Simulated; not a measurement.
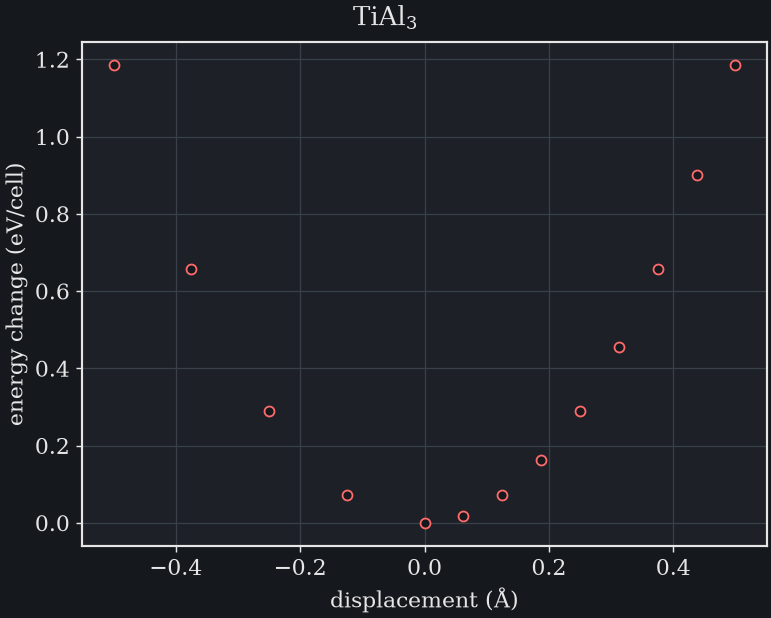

The plot gives the computed energy change against displacement for TiAl₃, space group Pm-3m (No. 221).

Structure:
```yaml
crystal:
  lattice:
    - [3.94834, 0.00000, 0.00000]
    - [0.00000, 3.94834, 0.00000]
    - [0.00000, 0.00000, 3.94834]
  atoms:
    - { symbol: Ti, position: [0.00000, 0.00000, 0.00000] }
    - { symbol: Al, position: [0.50000, 0.50000, 0.00000] }
    - { symbol: Al, position: [0.50000, 0.00000, 0.50000] }
    - { symbol: Al, position: [0.00000, 0.50000, 0.50000] }
```

Computed with an electronic-structure code: all atoms of one element of a crystal moved along a line, all else fixed, by plane-wave density functional theory with PAW datasets, free energies less that of the undisturbed cell, pressure positive in compression; scalar-relativistic. Level: PBEsol, no spin polarisation.

wave cutoff 420 eV; k mesh 12×12×12; occupations Gaussian; smearing width 0.15 eV; k shift (0, 0, 0) (mesh steps); start relaxed; moved element Al; direction (−1, 0, 0) (Cartesian unit vector).

The points at displacement −0.375, −0.125, 0.25 and 0.5 follow from computed ones by symmetry.

From this curve and the settings, what does the calculation give for the force along the direction (sum over moved atoms) and pressure at the same points?

The force along the direction (sum over moved atoms) falls from 4.88 eV/Å at displacement −0.5000 Å to −4.88 eV/Å at 0.5000 Å, and changes sign near 0.00 Å. The pressure goes from 7.963 GPa at displacement −0.5000 Å to 7.963 GPa at 0.5000 Å, not monotonically, with a low of 0.037 GPa at 0.0000 Å.

| displacement (Å) | force along the direction (sum over moved atoms) (eV/Å) | pressure (GPa) |
| --- | --- | --- |
| −0.5000 | 4.88 | 7.963 |
| −0.3750 | 3.56 | 4.599 |
| −0.2500 | 2.33 | 2.097 |
| −0.1250 | 1.16 | 0.557 |
| 0.0000 | 0.00 | 0.037 |
| 0.0625 | −0.58 | 0.168 |
| 0.1250 | −1.16 | 0.557 |
| 0.1875 | −1.74 | 1.202 |
| 0.2500 | −2.33 | 2.097 |
| 0.3125 | −2.94 | 3.234 |
| 0.3750 | −3.56 | 4.599 |
| 0.4375 | −4.21 | 6.180 |
| 0.5000 | −4.88 | 7.963 |

Cost: 9 of the runs behind this (PBEsol single point; inputs of 4 atoms) took 2.2 to 10 s of wall time each (median 7.7 s), on one thread of Intel Xeon 6975P-C (Granite Rapids). Launch command: `dft run input.yaml --threads 1 --pin off --max-ram 2560MiB --backend cpu --events-out ev --progress --plain --runs-dir out`. The hosts were shared, so the times are rough. The program was a development build.
